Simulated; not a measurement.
Co3W

Input

```
crystal:
  lattice:
    - [5.12, 0.0, 0.0]
    - [-2.56, 4.4340500674, 0.0]
    - [0.0, 0.0, 4.12]
  atoms:
    - { symbol: Co, position: [0.833, 0.666, 0.25], spin: 0.92 }
    - { symbol: Co, position: [0.167, 0.833, 0.75], spin: 0.92 }
    - { symbol: Co, position: [0.334, 0.167, 0.25], spin: 0.92 }
    - { symbol: Co, position: [0.167, 0.334, 0.75], spin: 0.92 }
    - { symbol: Co, position: [0.833, 0.167, 0.25], spin: 0.92 }
    - { symbol: Co, position: [0.666, 0.833, 0.75], spin: 0.92 }
    - { symbol: W, position: [0.3333333333, 0.6666666667, 0.25], spin: -0.29 }
    - { symbol: W, position: [0.6666666667, 0.3333333333, 0.75], spin: -0.29 }
basis:
  ecutwfc: 500
kpoints:
  mp_grid: { grid: [12, 12, 10] }
hamiltonian:
  xc: r2scan
scf:
  occupations: { method: gaussian, width: 0.1 }
output:
  forces: true
  stress: true
  eigenvalues: true
  populations: true
  write_density: true
  write_potential: true
  elf: true
  volumetric_format: npy
magnetization:
  spin_polarized: true
relax:
  adjacent_minimum: "off"
  f_tol: 0.005
  max_steps: 80
  cell: { stress_tol: 0.05 }
```

Launched as:

```sh
dft run input.yaml --threads 2 --pin off --max-ram 5120MiB --backend cpu --events-out ev --progress --plain --runs-dir out
```

Below, planes, directions and counts refer to the conventional cell (a = 5.05 Å, b = 5.05 Å, c = 4.11 Å, α = 90.00°, β = 90.00°, γ = 120.00°).

The fields are those of the run's last geometry, not of the input's.

Space group P6₃/mmc; spin-polarised.

These are results of DFT r2SCAN, scalar-relativistic, plane waves, PAW, not measurements.

Predict the valence pseudo-density, electron localisation function and spin density between the atoms.

Answer. Co–W (2.53 Å): the density is about 0.44 e/Å³ at the midpoint; the ELF is about 0.30 at the midpoint: no localised pair shows between them.
The spin density sits on Co: +0.8 μB (×6) in one cell of 8 atoms, with smaller moments on other sites: W (up to −0.24 μB): parallel moments on the main sites in this solution. The cell of the calculation (8 atoms) carries 3.5 μB of net spin moment.

Metal or insulator at this level of theory?

Answer. It has no gap at the Fermi level at this level of theory.

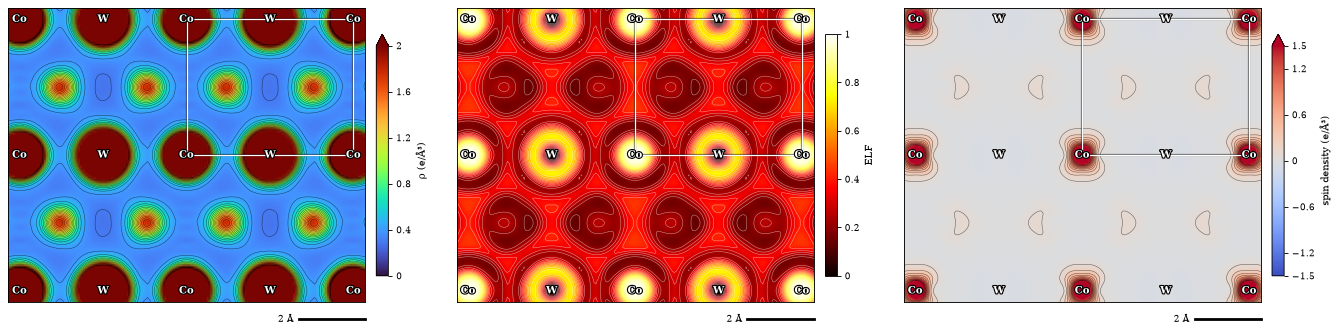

Computed valence pseudo-density, electron localisation function and spin density on the (010) plane of the conventional cell, in this order. Atoms just off the plane (Co, 0.7 Å away) can leave unmarked features too.

Core electrons are frozen (PAW), and the valence fields are smoothed inside the atomic spheres.
